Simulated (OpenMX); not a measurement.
**A series of single points on TiSe2**

System: TiSe2 (P-3m1, 3 atoms in the cell).
Method: Kohn-Sham DFT of a periodic cell, PBE, OpenMX 2013 PBE set, no spin polarisation (OpenMX 3.8.5).

The 7 runs differ only in the geometry, by an even scaling of the cell at fixed fractional positions. The structure derives from an entry of the Crystallography Open Database.

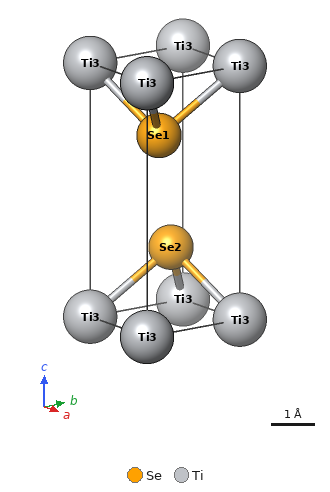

Figure 1. The structure of run 4 (ball-and-stick view of the cell of the calculation, seen slightly off an axis; atoms are numbered from 1 in the order of the input). An atom can appear more than once, as a periodic image.

## Input of run 4
```
System.CurrrentDirectory             ./
System.Name                          TiSe2
DATA.PATH                            ./DFT_DATA13
level.of.stdout                      1
level.of.fileout                     0
Species.Number                       2
<Definition.of.Atomic.Species
  Se  Se7.0-s3p2d2           Se_PBE13
  Ti  Ti7.0-s3p2d2           Ti_PBE13
Definition.of.Atomic.Species>

Atoms.Number                         3
Atoms.SpeciesAndCoordinates.Unit     FRAC
<Atoms.SpeciesAndCoordinates
    1  Se    0.6666666667    0.3333333333    0.7448000000   3.000  3.000
    2  Se    0.3333333333    0.6666666667    0.2552000000   3.000  3.000
    3  Ti    0.0000000000    0.0000000000    0.0000000000   6.000  6.000
Atoms.SpeciesAndCoordinates>

Atoms.UnitVectors.Unit               Ang
<Atoms.UnitVectors
     3.5360000000    0.0000000000    0.0000000000
    -1.7680000000    3.0622658278    0.0000000000
     0.0000000000    0.0000000000    6.0040000000
Atoms.UnitVectors>

scf.XcType                           GGA-PBE
scf.SpinPolarization                 off
scf.ElectronicTemperature            580.226
scf.energycutoff                     400.0
scf.maxIter                          100
scf.EigenvalueSolver                 band
scf.Kgrid                            9 9 5
scf.Mixing.Type                      rmm-diisk
scf.Init.Mixing.Weight               0.05
scf.Min.Mixing.Weight                0.001
scf.Max.Mixing.Weight                0.3
scf.Mixing.History                   25
scf.Mixing.StartPulay                8
scf.criterion                        1.0e-8
scf.stress.tensor                    on
MD.Type                              nomd
```

Command:
```bash
openmx TiSe2.dat -nt 1 > TiSe2.std
```

Run 3 has the same physical settings and fractional positions; its lattice vectors (Å) are:
```
   3.512268    0.000000    0.000000
  -1.756134    3.041713    0.000000
   0.000000    0.000000    5.963703
```

## Results, with one run withheld

| run | volume per atom (Å³) | free energy per atom, from the lowest run given (meV) |
| --- | --- | --- |
| 1 | 20.371 | 29.87 |
| 2 | 20.804 | 14.60 |
| 3 | 21.237 | ? |
| 4 | 21.671 | 0.19 |
| 5 | 22.104 | 0.00 |
| 6 | 22.538 | 3.85 |
| 7 | 22.971 | 11.31 |

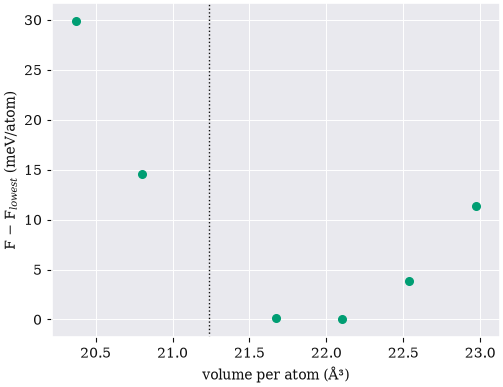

Figure 2. Free energy per atom of the runs given; the dotted line marks run 3.

What should run 3 give?

A cubic polynomial in V^(−2/3) (the Birch–Murnaghan form), fitted to the 6 runs given, misses them by at most 0.01 meV per atom. With x = V^(−2/3) − 0.12849 Å⁻², it reads F = −0.0076128 + 1135.6 x + 7.4958e+05 x² + 1.2802e+06 x³ (meV per atom). At run 3 it gives 4.90 meV per atom, and the run itself gives 4.90. The fit has its minimum at 21.906 Å³ per atom, where V d²F/dV² gives 79.2 GPa. Cell shape and fractional positions are held, so this is the stiffness under even scaling; the relaxed bulk modulus wasn't computed and can be far lower in a crystal of layers, chains or molecules like this one.

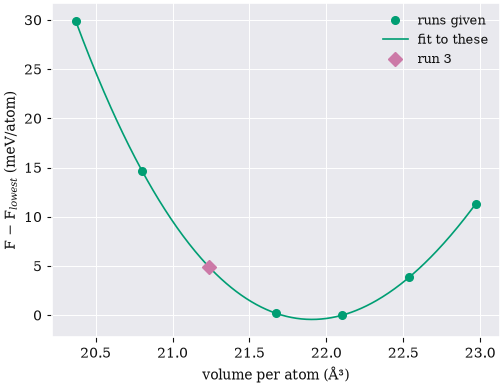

Figure 3. The fit and the withheld run.

## Some lines of the output (run 3)
```
[...]
  Cell_Volume =    429.950453100759 (Bohr^3)
        Total energy (Hartree) at MD = 1
   kloop=0
   kloop=1
   kloop=202
```

Notes: With a small basis of atomic orbitals these values can differ much from converged plane-wave results.

Timing: 7 timed runs behind this (PBE single point; inputs of 3 atoms) took 1.7 to 2.5 min of wall time each (median 2.1 min), on one thread of Arm Neoverse V2 or Intel Xeon 6975P-C (Granite Rapids). The hosts were shared, so the times are rough.
